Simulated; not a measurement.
# AgAsSe2: a listed cell, distorted in several ways

A set of self-consistent runs on AgAsSe2 under swapped elements, distortions that keep the symmetry, other functionals, to map its energy surface near the listed cell.

Method: DFT PBEsol, scalar-relativistic, plane waves, PAW.

1 further run of the same task is left out (set aside as unsound or not needed).

### Step 1. The starting structure

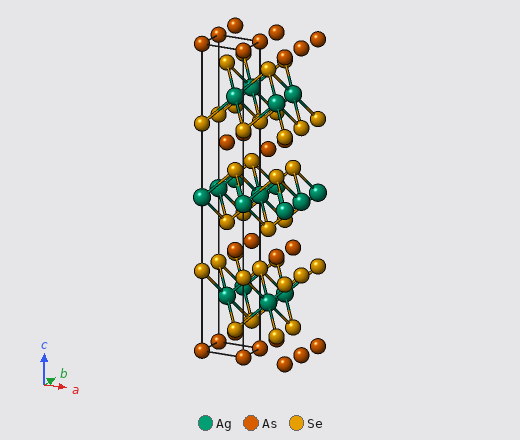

The starting structure, seen slightly off an axis (silver teal, arsenic orange, selenium amber). 2×2×1 cells are drawn. Atoms on the faces are drawn again on the opposite ones. The cell drawn here is the conventional one.

As a file:

```cif
data_structure
_symmetry_space_group_name_H-M 'P 1'
_symmetry_Int_Tables_number 1
_cell_length_a 7.1582
_cell_length_b 7.1582
_cell_length_c 7.1582
_cell_angle_alpha 31.741
_cell_angle_beta 31.741
_cell_angle_gamma 31.741
_cell_volume 90.16
loop_
_atom_site_label
_atom_site_type_symbol
_atom_site_fract_x
_atom_site_fract_y
_atom_site_fract_z
_atom_site_occupancy
Ag1 Ag 0.50000 0.50000 0.50000 1
As1 As 0.00000 0.00000 0.00000 1
Se1 Se 0.26000 0.26000 0.26000 1
Se2 Se 0.74000 0.74000 0.74000 1
```

The structure comes from the Crystallography Open Database.

### Step 2. A distortion that keeps the symmetry

What differs from the listed cell: strain xx, yy, zz, yz, xz, xy = +4.3, +4.3, -4.7, +0.0, +0.0, +0.0 %; atoms moved by 0.06 Å root mean square, at most 0.08 Å.

input.yaml reads:

```yaml
crystal:
  lattice:
    - [2.0407917478, 1.178251665, 6.4697196]
    - [-2.0407917478, 1.178251665, 6.4697196]
    - [0.0, -2.3565033299, 6.4697196]
  atoms:
    - { symbol: Ag, position: [0.5, 0.5, 0.5] }
    - { symbol: As, position: [0.0, 0.0, 0.0] }
    - { symbol: Se, position: [0.2558356491, 0.2558356491, 0.2558356491] }
    - { symbol: Se, position: [0.7441643509, 0.7441643509, 0.7441643509] }
basis:
  ecutwfc: 420
kpoints:
  mp_grid: { grid: [12, 12, 12] }
hamiltonian:
  xc: pbesol
scf:
  occupations: { method: gaussian, width: 0.1 }
output:
  forces: true
  stress: true
  eigenvalues: true
```

Log (excerpt; [...] marks lines left out):

```text
Warning: RAYON_NUM_THREADS=1 ignored (pool sized by the plan → 1); use --threads N
[...]
Pseudopotentials: kind: paw
Pseudopotential: Ag, paw, valence charge 19, recommended cutoff 420 eV (normal), Ag.paw
Pseudopotential: As, paw, valence charge 15, recommended cutoff 420 eV (normal), As.paw
Pseudopotential: Se, paw, valence charge 16, recommended cutoff 420 eV (normal), Se.paw
Functional definition: PBEsol
[...]
Crystal: 4 atoms, lattice volume = 93.341 Å³
Basis set: ecut = 420 eV, 1803 PW (Γ), FFT grids on a1−a3, a2−a3, a3, exchange–correlation on 60×60×96 points (8 copies of the dense FFT grid, shifted against one another)
Bands: 40, of which v1, the nominal top of the filled ones, is band 33 counted from 1 (32 counted from 0)
Symmetry: 12 space group operations
Space group: R-3m (ITA 166), of the structure as read, at distance tolerance 4.5e-5 Å
k-points: 189 of 1728
[...]
SCF iter   1: F=—  HF=-23183.727519 eV  |F-HF|=—  |Δ(HF+E_count)|=         —  Δρ=3.54e-3  dr2=1.56e-2  ethr=1.77e-3  ⟨swp⟩=6.2  Hψ=26550  notcnv=0  defer=1
[...]
SCF iter   9: F=-23183.723687 eV  HF=-23183.723687 eV  |F-HF|=9.45e-9  |Δ(HF+E_count)|=   3.03e-8  Δρ=4.29e-6  dr2=1.78e-8  ethr=1.52e-10  ⟨swp⟩=8.0  Hψ=31936  notcnv=0
[...]
SCF converged after 9 iterations
Free energy (F): -23183.723687 eV
[...]
E sigma→0 (E₀):  -23183.722639 eV
Entropy (-TS):   -0.002097 eV (-0.524 meV/atom)
Fermi energy:    9.403191 eV
[...]
--- Forces (eV/Å), atoms counted from 1 ---
  atom   1  Ag     0.00000000     0.00000000    -0.00000000
  atom   2  As     0.00000000     0.00000000     0.00000000
  atom   3  Se     0.00000000    -0.00000000    -0.16595169
  atom   4  Se     0.00000000     0.00000000     0.16595169
[...]
--- Stress (GPa, compression-positive) ---
       -8.090914       0.000000       0.000000
        0.000000      -8.090914       0.000000
        0.000000       0.000000      -5.653689
  P = ⅓ Tr σ = -7.2785 GPa (-72.785 kbar)
--- Band table (eV; the first three rows and the last of 189) ---
[...]
```

Wall time 37 s (1 thread of an Arm CPU, shared host); peak memory 0.72 GiB.

### Step 3. A distortion that keeps the symmetry

Against the listed cell: strain xx, yy, zz, yz, xz, xy = -1.7, -1.7, -4.7, +0.0, +0.0, +0.0 %; atoms moved by 0.15 Å root mean square, at most 0.21 Å.

input.yaml reads:

```yaml
crystal:
  lattice:
    - [1.9233221657, 1.1104305702, 6.46965168]
    - [-1.9233221657, 1.1104305702, 6.46965168]
    - [0.0, -2.2208611403, 6.46965168]
  atoms:
    - { symbol: Ag, position: [0.5, 0.5, 0.5] }
    - { symbol: As, position: [0.0, 0.0, 0.0] }
    - { symbol: Se, position: [0.2704108772, 0.2704108772, 0.2704108772] }
    - { symbol: Se, position: [0.7295891228, 0.7295891228, 0.7295891228] }
basis:
  ecutwfc: 420
kpoints:
  mp_grid: { grid: [12, 12, 12] }
hamiltonian:
  xc: pbesol
scf:
  occupations: { method: gaussian, width: 0.1 }
output:
  forces: true
  stress: true
  eigenvalues: true
```

Log (excerpt; [...] marks lines left out):

```text
Warning: RAYON_NUM_THREADS=1 ignored (pool sized by the plan → 1); use --threads N
[...]
[... 5 set-up lines as earlier in the session ...]
[...]
Crystal: 4 atoms, lattice volume = 82.904 Å³
Basis set: ecut = 420 eV, 1629 PW (Γ), FFT grids on a1−a3, a2−a3, a3, exchange–correlation on 54×54×96 points (8 copies of the dense FFT grid, shifted against one another)
Bands: 40, of which v1, the nominal top of the filled ones, is band 33 counted from 1 (32 counted from 0)
[... 1 set-up line as earlier in the session ...]
Space group: R-3m (ITA 166), of the structure as read, at distance tolerance 4.4e-5 Å
k-points: 189 of 1728
[...]
SCF iter   1: F=—  HF=-23183.120027 eV  |F-HF|=—  |Δ(HF+E_count)|=         —  Δρ=4.61e-3  dr2=2.39e-2  ethr=1.77e-3  ⟨swp⟩=6.1  Hψ=27228  notcnv=0  defer=2
[...]
SCF iter   6: F=-23183.113763 eV  HF=-23183.113763 eV  |F-HF|=7.08e-9  |Δ(HF+E_count)|=   2.55e-7  Δρ=4.39e-6  dr2=1.14e-8  ethr=1.52e-10  ⟨swp⟩=8.0  Hψ=35417  notcnv=0
[...]
SCF converged after 6 iterations
Free energy (F): -23183.113763 eV
[...]
E sigma→0 (E₀):  -23183.111845 eV
Entropy (-TS):   -0.003835 eV (-0.959 meV/atom)
Fermi energy:    11.611963 eV
[...]
--- Forces (eV/Å), atoms counted from 1 ---
  atom   1  Ag    -0.00000000     0.00000000     0.00000000
  atom   2  As     0.00000000     0.00000000     0.00000000
  atom   3  Se     0.00000000    -0.00000000    -2.82292083
  atom   4  Se     0.00000000     0.00000000     2.82292083
[...]
--- Stress (GPa, compression-positive) ---
        6.297719      -0.000000       0.000000
       -0.000000       6.297719      -0.000000
        0.000000      -0.000000       5.452500
  P = ⅓ Tr σ = 6.0160 GPa (60.160 kbar)
--- Band table (eV; the first three rows and the last of 189) ---
[...]
```

Wall time 29 s (1 thread of an Arm CPU, shared host); peak memory 0.67 GiB.

### Step 4. Functional and cell changed: PBE

The change: strain xx, yy, zz, yz, xz, xy = -0.9, -0.9, -0.9, +0.0, +0.0, +0.0 %.

input.yaml reads:

```yaml
crystal:
  lattice:
    - [1.9406851918, 1.1204551179, 6.73365672]
    - [-1.9406851918, 1.1204551179, 6.73365672]
    - [0.0, -2.2409102358, 6.73365672]
  atoms:
    - { symbol: Ag, position: [0.5, 0.5, 0.5] }
    - { symbol: As, position: [0.0, 0.0, 0.0] }
    - { symbol: Se, position: [0.26, 0.26, 0.26] }
    - { symbol: Se, position: [0.74, 0.74, 0.74] }
basis:
  ecutwfc: 420
kpoints:
  mp_grid: { grid: [12, 12, 12] }
hamiltonian:
  xc: pbe
scf:
  occupations: { method: gaussian, width: 0.1 }
output:
  forces: true
  stress: true
  eigenvalues: true
```

Log (excerpt; [...] marks lines left out):

```text
Warning: RAYON_NUM_THREADS=1 ignored (pool sized by the plan → 1); use --threads N
[...]
[... 4 set-up lines as earlier in the session ...]
Functional definition: PBE
[...]
Crystal: 4 atoms, lattice volume = 87.852 Å³
Basis set: ecut = 420 eV, 1733 PW (Γ), FFT grids on a1−a3, a2−a3, a3, exchange–correlation on 54×54×96 points (8 copies of the dense FFT grid, shifted against one another)
Bands: 40, of which v1, the nominal top of the filled ones, is band 33 counted from 1 (32 counted from 0)
[... 2 set-up lines as earlier in the session ...]
k-points: 189 of 1728
[...]
SCF iter   1: F=—  HF=-23385.059502 eV  |F-HF|=—  |Δ(HF+E_count)|=         —  Δρ=1.89e-3  dr2=4.64e-3  ethr=1.77e-3  ⟨swp⟩=6.0  Hψ=26573  notcnv=0  defer=3
[...]
SCF iter   7: F=-23385.060122 eV  HF=-23385.060122 eV  |F-HF|=1.30e-9  |Δ(HF+E_count)|=   1.17e-7  Δρ=7.91e-6  dr2=8.00e-8  ethr=1.52e-10  ⟨swp⟩=7.1  Hψ=36272  notcnv=0
[...]
SCF converged after 7 iterations
Free energy (F): -23385.060122 eV
[...]
E sigma→0 (E₀):  -23385.059276 eV
Entropy (-TS):   -0.001691 eV (-0.423 meV/atom)
Fermi energy:    10.666697 eV
[...]
--- Forces (eV/Å), atoms counted from 1 ---
  atom   1  Ag     0.00000000     0.00000000     0.00000000
  atom   2  As    -0.00000000     0.00000000    -0.00000000
  atom   3  Se     0.00000000    -0.00000000    -0.73553598
  atom   4  Se     0.00000000     0.00000000     0.73553598
[...]
--- Stress (GPa, compression-positive) ---
        1.199100       0.000000       0.000000
        0.000000       1.199100      -0.000000
        0.000000      -0.000000       0.772440
  P = ⅓ Tr σ = 1.0569 GPa (10.569 kbar)
--- Band table (eV; the first three rows and the last of 189) ---
[...]
```

It took 30 s on 1 thread of an Arm CPU, shared host; peak memory 0.69 GiB.

### Step 5. Substitution of an element, cell strained: As → Sb, first probe

The change: Sb takes all sites of As, and lengths are scaled by 1.024 as a first guess of the size; strain xx, yy, zz, yz, xz, xy = -2.5, -2.5, -2.5, +0.0, +0.0, +0.0 %.

input.yaml reads:

```yaml
crystal:
  lattice:
    - [1.9534434318, 1.1278210913, 6.7779243886]
    - [-1.9534434318, 1.1278210913, 6.7779243886]
    - [0.0, -2.2556421824, 6.7779243886]
  atoms:
    - { symbol: Ag, position: [0.5, 0.5, 0.5] }
    - { symbol: Sb, position: [0.0, 0.0, 0.0] }
    - { symbol: Se, position: [0.26, 0.26, 0.26] }
    - { symbol: Se, position: [0.74, 0.74, 0.74] }
basis:
  ecutwfc: 420
kpoints:
  mp_grid: { grid: [6, 6, 6] }
hamiltonian:
  xc: pbesol
scf:
  occupations: { method: gaussian, width: 0.1 }
output:
  forces: true
  stress: true
  eigenvalues: true
```

Log (excerpt; [...] marks lines left out):

```text
Warning: RAYON_NUM_THREADS=1 ignored (pool sized by the plan → 1); use --threads N
[...]
[... 2 set-up lines as earlier in the session ...]
Pseudopotential: Sb, paw, valence charge 15, recommended cutoff 420 eV (normal), Sb.paw
[... 2 set-up lines as earlier in the session ...]
[...]
Crystal: 4 atoms, lattice volume = 89.596 Å³
Basis set: ecut = 420 eV, 1757 PW (Γ), FFT grids on a1−a3, a2−a3, a3, exchange–correlation on 54×54×96 points (8 copies of the dense FFT grid, shifted against one another)
Bands: 40, of which v1, the nominal top of the filled ones, is band 33 counted from 1 (32 counted from 0)
[... 2 set-up lines as earlier in the session ...]
k-points: 32 of 216
[...]
SCF iter   1: F=—  HF=-24778.808853 eV  |F-HF|=—  |Δ(HF+E_count)|=         —  Δρ=4.85e-3  dr2=2.55e-2  ethr=1.77e-3  ⟨swp⟩=7.7  Hψ=5203  notcnv=0
[...]
SCF iter   6: F=-24778.800690 eV  HF=-24778.800690 eV  |F-HF|=7.72e-8  |Δ(HF+E_count)|=   6.37e-8  Δρ=7.20e-6  dr2=8.88e-8  ethr=1.52e-10  ⟨swp⟩=9.4  Hψ=6225  notcnv=0
[...]
SCF converged after 6 iterations
Free energy (F): -24778.800690 eV
[...]
E sigma→0 (E₀):  -24778.797039 eV
Entropy (-TS):   -0.007302 eV (-1.826 meV/atom)
Fermi energy:    11.784024 eV
[...]
--- Forces (eV/Å), atoms counted from 1 ---
  atom   1  Ag    -0.00000000     0.00000000     0.00000000
  atom   2  Sb     0.00000000     0.00000000     0.00000000
  atom   3  Se     0.00000000    -0.00000000    -2.09222084
  atom   4  Se     0.00000000     0.00000000     2.09222084
[...]
--- Stress (GPa, compression-positive) ---
        7.810202       0.000000       0.000000
        0.000000       7.810202      -0.000000
        0.000000      -0.000000       4.473245
  P = ⅓ Tr σ = 6.6979 GPa (66.979 kbar)
--- Band table (eV; the first three rows and the last of 32) ---
[...]
```

Wall time 6.1 s (1 thread of an Arm CPU, shared host); peak memory 0.41 GiB.

### Step 6. One element swapped, cell strained: As → Sb

Edit input.yaml of step 5 so:

```diff
@@ -13,3 +13,3 @@
 kpoints:
-  mp_grid: { grid: [6, 6, 6] }
+  mp_grid: { grid: [12, 12, 12] }
 hamiltonian:
@@ -22 +22,2 @@
   eigenvalues: true
+  populations: true
```

Log (excerpt; [...] marks lines left out):

```text
Warning: RAYON_NUM_THREADS=1 ignored (pool sized by the plan → 1); use --threads N
[...]
[... 5 set-up lines as earlier in the session ...]
[...]
Crystal: 4 atoms, lattice volume = 89.596 Å³
Basis set: ecut = 420 eV, 1757 PW (Γ), FFT grids on a1−a3, a2−a3, a3, exchange–correlation on 54×54×96 points (8 copies of the dense FFT grid, shifted against one another)
Bands: 40, of which v1, the nominal top of the filled ones, is band 33 counted from 1 (32 counted from 0)
[... 2 set-up lines as earlier in the session ...]
k-points: 189 of 1728
[...]
SCF converged after 6 iterations
Free energy (F): -24778.833031 eV
[...]
E sigma→0 (E₀):  -24778.831134 eV
Entropy (-TS):   -0.003794 eV (-0.948 meV/atom)
Fermi energy:    11.834933 eV
[...]
--- Forces (eV/Å), atoms counted from 1 ---
  atom   1  Ag    -0.00000000     0.00000000     0.00000000
  atom   2  Sb     0.00000000     0.00000000     0.00000000
  atom   3  Se     0.00000000    -0.00000000    -2.11561357
  atom   4  Se     0.00000000     0.00000000     2.11561357
[...]
--- Stress (GPa, compression-positive) ---
        7.684375       0.000000       0.000000
        0.000000       7.684375      -0.000000
        0.000000      -0.000000       4.597437
  P = ⅓ Tr σ = 6.6554 GPa (66.554 kbar)
--- Band table (eV; the first three rows and the last of 189) ---
[...]
--- Löwdin populations: 4 sites ---
  site symbol       q [e]
     0     Ag     18.5445
     1     Sb     14.3793
     2     Se     16.4175
     3     Se     16.4175
  spilling = 0.003654 (of n_electrons = 66.000000)
```

Run time: 38 s. Hardware: 1 thread of an Arm CPU, shared host; peak memory 0.67 GiB.

Per atom:

```csv
atom,Löwdin electrons
Ag1,18.54
Sb2,14.38
Se3,16.42
Se4,16.42
```

The Löwdin counts miss 0.24 of the 66 electrons, which the atomic orbitals do not span, so they are no charges.

### Step 7. Another functional, on a distorted cell: LDA

Against the listed cell: strain xx, yy, zz, yz, xz, xy = +3.7, +3.7, +3.7, +0.0, +0.0, +0.0 %.

input.yaml reads:

```yaml
crystal:
  lattice:
    - [2.0292620721, 1.1715950036, 7.04099472]
    - [-2.0292620721, 1.1715950036, 7.04099472]
    - [0.0, -2.3431900072, 7.04099472]
  atoms:
    - { symbol: Ag, position: [0.5, 0.5, 0.5] }
    - { symbol: As, position: [0.0, 0.0, 0.0] }
    - { symbol: Se, position: [0.26, 0.26, 0.26] }
    - { symbol: Se, position: [0.74, 0.74, 0.74] }
basis:
  ecutwfc: 420
kpoints:
  mp_grid: { grid: [12, 12, 12] }
hamiltonian:
  xc: lda
scf:
  occupations: { method: gaussian, width: 0.1 }
output:
  forces: true
  stress: true
  eigenvalues: true
  populations: true
```

Log (excerpt; [...] marks lines left out):

```text
Warning: RAYON_NUM_THREADS=1 ignored (pool sized by the plan → 1); use --threads N
[...]
[... 4 set-up lines as earlier in the session ...]
Functional definition: SPW92
[...]
Crystal: 4 atoms, lattice volume = 100.439 Å³
Basis set: ecut = 420 eV, 1967 PW (Γ), FFT grids on a1−a3, a2−a3, a3
Bands: 40, of which v1, the nominal top of the filled ones, is band 33 counted from 1 (32 counted from 0)
[... 1 set-up line as earlier in the session ...]
Space group: R-3m (ITA 166), of the structure as read, at distance tolerance 4.6e-5 Å
k-points: 189 of 1728
[...]
SCF converged after 9 iterations
Free energy (F): -22997.753703 eV
[...]
E sigma→0 (E₀):  -22997.753051 eV
Entropy (-TS):   -0.001304 eV (-0.326 meV/atom)
Fermi energy:    8.037022 eV
[...]
--- Forces (eV/Å), atoms counted from 1 ---
  atom   1  Ag     0.00000000     0.00000000     0.00000000
  atom   2  As     0.00000000     0.00000000     0.00000000
  atom   3  Se    -0.00000000     0.00000000    -0.22347324
  atom   4  Se     0.00000000    -0.00000000     0.22347324
[...]
--- Stress (GPa, compression-positive) ---
      -10.293779       0.000000      -0.000000
        0.000000     -10.293779       0.000000
       -0.000000       0.000000     -10.649093
  P = ⅓ Tr σ = -10.4122 GPa (-104.122 kbar)
--- Band table (eV; the first three rows and the last of 189) ---
[...]
--- Löwdin populations: 4 sites ---
  site symbol       q [e]
     0     Ag     18.5329
     1     As     14.6679
     2     Se     16.3195
     3     Se     16.3195
  spilling = 0.002426 (of n_electrons = 66.000000)
```

It took 44 s on 1 thread of an Arm CPU, shared host; peak memory 0.7 GiB.

By site:

| atom | Löwdin electrons |
| --- | --- |
| Ag1 | 18.53 |
| As2 | 14.67 |
| Se3 | 16.32 |
| Se4 | 16.32 |

The Löwdin counts miss 0.16 of the 66 electrons, which the atomic orbitals do not span, so they are no charges.

### Step 8. All points side by side

| step | case | energy (meV/atom) | pressure (GPa) | largest force (eV/Å) | gap on the mesh (eV) |
| --- | --- | --- | --- | --- | --- |
| 2 | a distortion that keeps the symmetry | +0.0 | -7.3 | 0.17 | 0.00 |
| 3 | a distortion that keeps the symmetry | +152.7 | 6.0 | 2.82 | 0.00 |
| 4 | functional and cell changed: PBE | n/a | 1.1 | 0.74 | 0.00 |
| 6 | one element swapped, cell strained: As → Sb | n/a | 6.7 | 2.12 | 0.00 |
| 7 | another functional, on a distorted cell: LDA | n/a | -10.4 | 0.22 | 0.00 |

Energies are counted from step 2, with the smearing taken to zero. Other atoms or functionals have another zero of energy (n/a). A gap of 0.00 means none on the mesh at this level.

In words: Among the distorted cells of the listed formula and level the largest force, 2.82 eV/Å, comes in step 3, shared by 2 atoms. The distorted cells of the listed formula and level show no gap on the mesh. The runs treat Sb without spin-orbit coupling.
